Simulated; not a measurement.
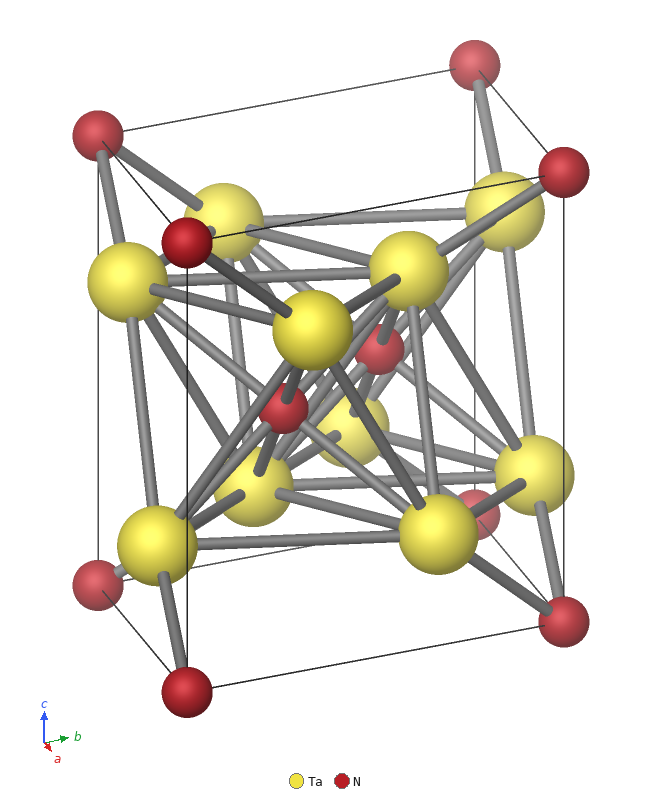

An orthographic ball-and-stick view of the structure, slightly off an axis. The edges of the conventional unit cell are marked.

Unit-cell dimensions: a = 5.291 Å, b = 5.291 Å, c = 4.930 Å, α = 90.00°, β = 90.00°, γ = 120.00°.

What is the formula unit?

Answer. Ta2N. The cell holds 6 Ta, 3 N, counting shared atoms by their share.

Which space group does it belong to?

Answer. P-31m (No. 162), with Ta on 6k, N on 2d and N on 1a.

How far does the bonding extend?

Answer. The bonds build a three-dimensional framework.

The model was built from a structure listed in the Materials Project. The picture shows the end point of a geometry optimisation with DFT r2SCAN, scalar-relativistic, plane waves, PAW.

A run of the r2SCAN cell relaxation behind this (9 atoms in its input) took 11 min of wall time on 2 threads of Intel Xeon at 2.5 GHz (Skylake/Cascade Lake), with a peak memory of 1.2 GiB. The host was shared, and the program was a development build.
